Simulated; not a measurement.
## Geometry relaxation, with input and output: TiAl (part 2 of 2)

The same run, continued: TiAl (P4/mmm, 2 atoms in the cell); DFT PBE, scalar-relativistic, plane waves, PAW, no spin polarisation; cutoff 420 eV, 14×14×10 k-mesh, Gaussian smearing of 0.1 eV. The structure derives from an entry of the Crystallography Open Database.

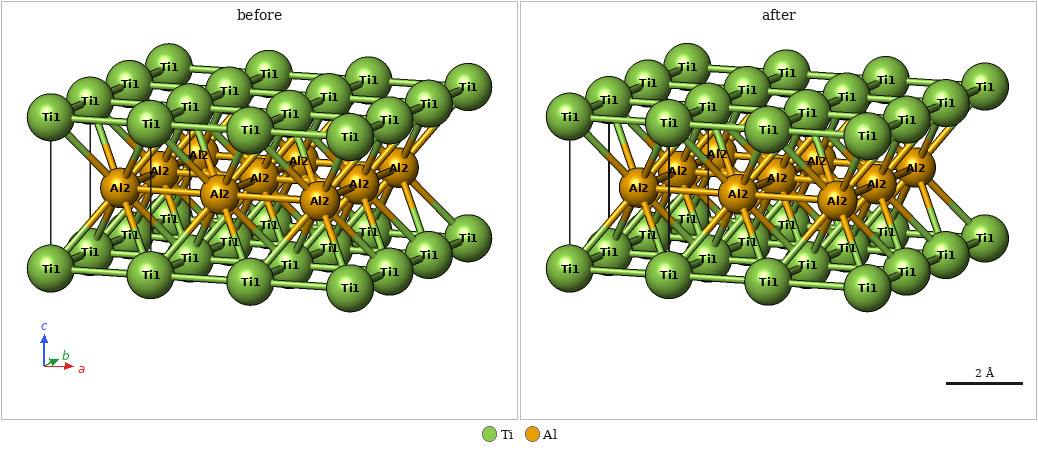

Figure 1. Before (left) and after (right) the relaxation, at one scale (ball-and-stick view of the cell of the calculation, repeated 3 × 3 × 1, seen slightly off an axis). Over 3 geometry steps the energy falls by 0.6 meV per atom. All forces vanish by symmetry, so only the cell relaxes. The pressure goes from −0.73 to 0.00 GPa. No atom moves by more than 0.005 Å relative to the cell. Cell: a = b 2.837 → 2.822 Å (−0.5 %), c 4.059 → 4.077 Å (+0.4 %). Volume −0.6 %. Among the contacts that change: Ti1–Ti1 2.837 → 2.822 Å, Al2–Al2 2.837 → 2.822 Å. The space group stays P4/mmm (No. 123). A last SCF at the same geometry on a re-selected plane-wave basis shifts the energy by +0.0 meV per atom. (Atoms are counted from 1 in the order of the input.)

```
basis re-selected at this cell: Δ(F+E_penalty+E_count) = +5.080e-5 eV, ΔP = -0.002 GPa vs the last step (what re-selecting the basis moved, of the pressure what is left beyond the Pulay correction that the steps carried, after the strain that the cell walked since its last selection, with what the two solves' SCF thresholds leave and, on support functions, any second-order correction that the steps lacked; it is no measure of the basis error at this ecutwfc). This SCF's stress stands 1.39e-2 GPa from its target on what of the cell is left free (relax.cell.stress_tol is 5.00e-2 GPa) and its largest allowed force component is 2.47e-32 eV/Å (relax.f_tol is 5.00e-3 eV/Å): within both
SCF converged after 8 iterations
Free energy (F): -3037.984067 eV
Harris-Foulkes:  -3037.984067 eV  (|F-HF|=0.00e0)
Internal energy: -3037.975540 eV  (E = F + TS)
E sigma→0 (E₀):  -3037.979803 eV
Entropy (-TS):   -0.008527 eV (-4.263 meV/atom)
Fermi energy:    10.980523 eV
--- Per-component energies (eV) ---
  E_band       = -164.854893
  E_kinetic    = 296.435160
  E_local      = -1077.961974  (includes V_loc(G=0)·N_el)
  E_nonlocal   = 19.102093
  E_hartree    = 462.218266
  E_xc         = -137.737845
  E_vxc        = -151.611564  (∫ρ·V_xc dr)
  E_paw        = -1515.538437  (= ΣΔE_a)
  E_vpaw       = -175.255265  (= ΣTr[D̂ρ^β])
  E_aug_tail   = 0.000126  (compensation charges beyond the density's cutoff)
  E_ewald      = -1084.492929
  E_smearing   = -0.008527  (= −TS)
  E_closure    = -0.000000  (closes the sum)
  Σ components = -3037.984067   (vs F -3037.984067, Δ=0.00e0)
--- Forces (eV/Å), atoms counted from 1 ---
  atom   1  Ti     0.00000000    -0.00000000     0.00000000
  atom   2  Al     0.00000000     0.00000000     0.00000000
  max |Σ_I F_I| component: 4.93e-32 eV/Å
--- Stress (GPa, compression-positive) ---
       -0.009551       0.000000       0.000000
        0.000000      -0.009551       0.000000
        0.000000       0.000000       0.013867
  P = ⅓ Tr σ = -0.0017 GPa (-0.017 kbar)
--- Band table (eV; the first three rows and the last of 216) ---
  k-point 0: bands = ["-45.6285", "-22.0308", "-21.5910", "-21.5910", "1.9368", "9.1021", "10.1270", "10.5816", "13.1346", "13.1346", "14.2804", "17.1053"]
  k-point 1: bands = ["-45.6284", "-22.0324", "-21.5909", "-21.5909", "2.0279", "8.6789", "10.1422", "10.7979", "13.0978", "13.0978", "14.2817", "17.4079"]
  k-point 2: bands = ["-45.6283", "-22.0366", "-21.5908", "-21.5908", "2.2927", "7.8175", "10.1826", "11.1252", "13.0054", "13.0054", "14.2850", "18.1950"]
  k-point 215: bands = ["-45.5131", "-21.9996", "-21.9996", "-21.9295", "8.4653", "8.7200", "8.7200", "12.7324", "13.0964", "13.6687", "15.1381", "15.1381"]
--- Relaxed structure (4 steps of the walk, 4 accepted, 1 SCFs on fresh bases) ---
  F+E_penalty+E_count = -3037.98406676 eV   max|allowed force component| = 2.465e-32 eV/Å   (the final SCF, on the basis selected at the relaxed cell)
  cell:  # Å, volume = 32.4682 Å³
    - [2.8220914054479915, -1.9762902762131334e-34, 0.0]
    - [-1.9762902762131334e-34, 2.8220914054479915, 0.0]
    - [0.0, 0.0, 4.076765125149086]
  atoms:
    - { symbol: Ti, position: [3.3011450982807555e-35, 5.170468226222869e-36, 0.0] }
    - { symbol: Al, position: [0.5, 0.5, 0.49999999999999994] }
```

Trajectory as extended XYZ (Å, eV, eV/Å), 5 frames, from step=1 to step=5
```
2
Lattice="2.8373 0.0000 0.0000 0.0000 2.8373 0.0000 0.0000 0.0000 4.0591" Properties=species:S:1:pos:R:3:forces:R:3 step=1 energy=-3037.98297 pressure_GPa=-0.73
Ti    0.0000    0.0000    0.0000    0.0000   0.0000   0.0000
Al    1.4186    1.4186    2.0295    0.0000   0.0000   0.0000
2
Lattice="2.8189 0.0000 0.0000 0.0000 2.8189 0.0000 0.0000 0.0000 4.0687" Properties=species:S:1:pos:R:3:forces:R:3 step=2 energy=-3037.98394 pressure_GPa=0.49
Ti    0.0000    0.0000    0.0000    0.0000   0.0000   0.0000
Al    1.4095    1.4095    2.0343    0.0000   0.0000   0.0000
2
Lattice="2.8225 0.0000 0.0000 0.0000 2.8225 0.0000 0.0000 0.0000 4.0740" Properties=species:S:1:pos:R:3:forces:R:3 step=3 energy=-3037.98411 pressure_GPa=0.05
Ti    0.0000    0.0000    0.0000    0.0000   0.0000   0.0000
Al    1.4112    1.4112    2.0370    0.0000   0.0000   0.0000
2
Lattice="2.8221 0.0000 0.0000 0.0000 2.8221 0.0000 0.0000 0.0000 4.0768" Properties=species:S:1:pos:R:3:forces:R:3 step=4 energy=-3037.98412 pressure_GPa=0.00
Ti    0.0000    0.0000    0.0000    0.0000   0.0000   0.0000
Al    1.4110    1.4110    2.0384    0.0000   0.0000   0.0000
2
Lattice="2.8221 0.0000 0.0000 0.0000 2.8221 0.0000 0.0000 0.0000 4.0768" Properties=species:S:1:pos:R:3:forces:R:3 step=5 energy=-3037.98407 pressure_GPa=-0.00
Ti    0.0000    0.0000    0.0000    0.0000   0.0000   0.0000
Al    1.4110    1.4110    2.0384    0.0000   0.0000   0.0000
```

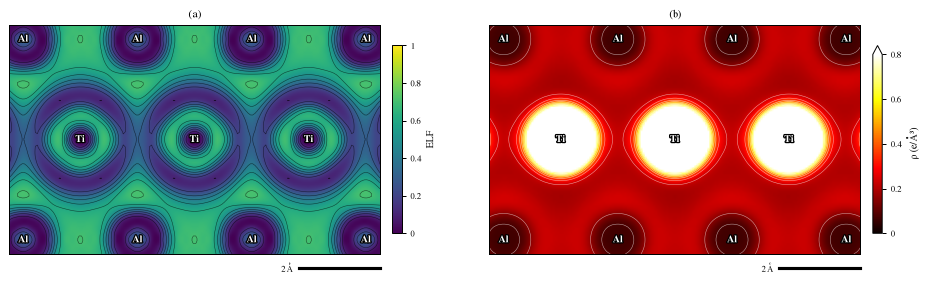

Figure 2. (a) electron localisation function; (b) valence charge density (pseudo) on the (101̄) plane of the conventional cell. Atoms in the plane: Ti and Al. Al–Al (2.82 Å): ρ is about 0.22 e/Å³ halfway; the ELF peaks at about 0.70 between the atoms. Ti–Ti (2.82 Å): ρ at the midpoint is about 0.23 e/Å³; the ELF is about 0.30 at the midpoint; no localised pair between them. Ti–Al (2.85 Å): ρ is about 0.2 e/Å³ halfway; the ELF is about 0.35 at the midpoint, as expected for metallic bonding. Away from the nuclei the density in this plane falls to 0.18 e/Å³ at its lowest. The strong features right at Ti lie inside the PAW spheres (semicore, d or f shells) and say nothing about bonding. The plotted fields are those of the smooth pseudo-waves, so they aren't physical inside the PAW spheres.

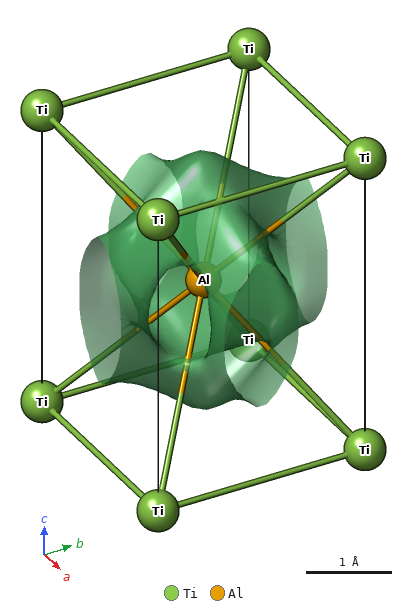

Figure 3. Isosurface of the electron localisation function at 0.6 (green), seen at an oblique angle. Core shells and regions of very low density are left out. Sticks mark near contacts. The outline is the cell set on symmetry axes. Along the contacts the grid gives the following. Al–Al (2.82 Å): the ELF peaks at about 0.70 between the atoms. Ti–Ti (2.82 Å): the ELF is about 0.30 at the midpoint; no localised pair between them.

The run was set up as follows.

Input file
```yaml
crystal:
  lattice:
    - [2.8373, 0.0, 0.0]
    - [0.0, 2.8373, 0.0]
    - [0.0, 0.0, 4.0591]
  atoms:
    - { symbol: Ti, position: [0.0, 0.0, 0.0] }
    - { symbol: Al, position: [0.5, 0.5, 0.5] }
basis:
  ecutwfc: 420
kpoints:
  mp_grid: { grid: [14, 14, 10] }
hamiltonian:
  xc: pbe
scf:
  occupations: { method: gaussian, width: 0.1 }
output:
  forces: true
  stress: true
  eigenvalues: true
  write_density: true
  write_potential: true
  elf: true
  volumetric_format: npy
relax:
  adjacent_minimum: "off"
  f_tol: 0.005
  max_steps: 80
  cell: { stress_tol: 0.05 }
```

Command:
```bash
dft run input.yaml --threads 1 --pin off --max-ram 3072MiB --backend cpu --events-out ev --progress --plain --runs-dir out
```

Summary

```json
{"quantity": "outcome", "value": "converged"}
{"quantity": "space group (tolerance 0.01 Å)", "value": "P4/mmm (123)"}
{"quantity": "electrons treated", "value": "15"}
{"quantity": "free energy", "value": "−3037.9841 eV"}
{"quantity": "Fermi energy", "value": "10.981 eV"}
{"quantity": "gap on the k-point mesh", "value": "none (metallic)"}
{"quantity": "pressure", "value": "0.00 GPa"}
{"quantity": "final volume", "value": "32.47 Å³"}
{"quantity": "largest force (length of the vector) at the end", "value": "under 0.001 eV/Å"}
{"quantity": "final cell", "value": "a = 2.822 Å, b = 2.822 Å, c = 4.077 Å, α = 90.00°, β = 90.00°, γ = 90.00°"}
{"quantity": "hardware", "value": "1 thread of AMD EPYC (Zen 3), 32 GiB of memory available, shared host"}
{"quantity": "wall time", "value": "30 s"}
{"quantity": "peak memory", "value": "0.43 GiB"}
```
